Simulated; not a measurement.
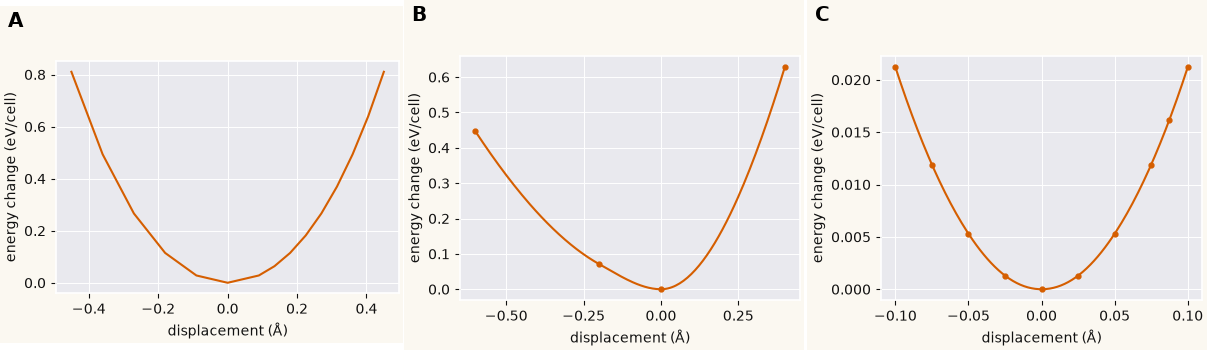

Each panel shows the energy change against displacement for one of these solids: SnSe, Pnma (No. 62), 28.3 Å³/atom, direction [0.98165, 0.0, -0.19068], moved atom 1; TiAl₃, I4/mmm (No. 139), 15.7 Å³/atom, direction [0.0, 0.0, 1.0], moved atom 2; ZnS, F-43m (No. 216), 19.6 Å³/atom, direction [-0.70711, 0.70711, 0.0], moved atom 1.

Calculation: one atom of a crystal moved along a line, all else fixed, by plane-wave density functional theory with PAW datasets, free energies less that of the undisturbed cell, pressure positive in compression; scalar-relativistic. Level: r2SCAN, no spin polarisation.

Q: Match the panels to the solids.

A: A is ZnS (energy change from 0.0000 eV/cell to 0.8106 eV/cell); B is SnSe (energy change from 0.0000 eV/cell to 0.6279 eV/cell); C is TiAl₃ (energy change from 0.0000 eV/cell to 0.0212 eV/cell).

Timing: 20 of the runs behind this (r2SCAN single point; inputs of 4 to 8 atoms) took 16 s to 2.1 min of wall time each (median 41 s), on 1 to 2 threads of Intel Xeon at 2.7 GHz or virtual AMD Turin (Zen 5). The hosts were shared, and the program was a development build.
